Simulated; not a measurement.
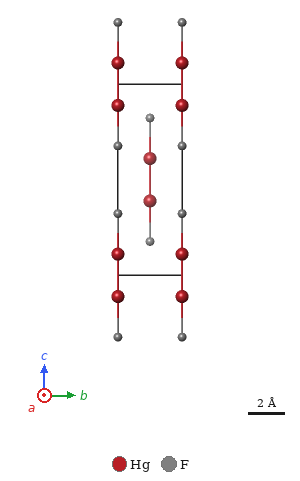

Solid HgF (I4/mmm): the ratio of the cell's length along z to its lengths across, counted as 1 for the reference, is changed at fixed volume (a c/a path), with the atoms kept at their fractional coordinates. x, y and z are the Cartesian axes of the input. The picture shows the reference cell. The picture is a ball-and-stick view of the conventional cell (2 times the calculation's cell), repeated 1 × 1 × 1 with one cell outlined, seen along the a axis. Lengths and directions refer to the drawn axes.

The calculation used DFT PBE+D3(BJ), scalar-relativistic, plane waves, PAW. Settings: plane-wave cutoff 420 eV; k-point mesh 12 × 12 × 12; occupations gaussian; smearing width 0.05 eV; no spin polarisation. Energies (free energies at the smearing named) are counted from the cell as listed in its source, which wasn't relaxed.

```
Hg F
1.0
    -1.83000    1.83000    5.45000
     1.83000   -1.83000    5.45000
     1.83000    1.83000   -5.45000
Hg F
2 2
Direct
  0.11100 0.11100 0.00000
  0.88900 0.88900 0.00000
  0.32300 0.32300 0.00000
  0.67700 0.67700 0.00000
```

> Predict the energy profile (the relative ratio: 0.80, 0.85, 0.92, 0.96, 1.00, 1.05, 1.10, 1.20).

```csv
axial ratio over its reference value,E − E(ref) (meV/atom)
0.80,638
0.85,315
0.92,87
0.96,28
1.00,0
1.05,−6
1.10,8
1.20,64
```

Of the computed points the lowest is at the relative ratio 1.05, −6 meV/atom. At the ends of the scan the energy is 638 meV/atom (0.80) and 64 meV/atom (1.20). The unrelaxed reference is under a pressure of 2.0 GPa. The distortion keeps the space group I4/mmm. At the relative ratio 0.80 the cell of the drawing goes a 3.660 → 3.943 Å, b 3.660 → 3.943 Å, c 10.900 → 9.393 Å. The band gap on the mesh, 1.36 eV in the reference, closes at 1.20.

As a plot:

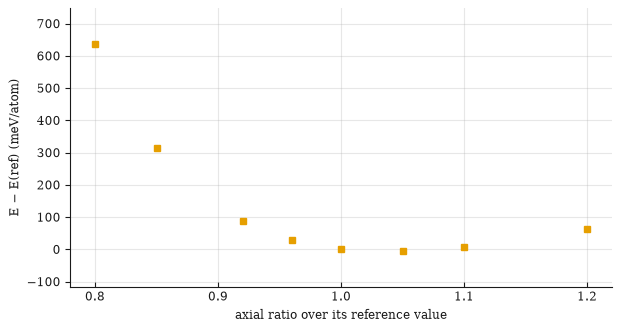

Run times: 8 of the runs behind this (PBE+D3(BJ) single point; inputs of 4 atoms) took 9.6 to 12 s of wall time each (median 10 s), on one thread (processor not recorded). The program was a development build.
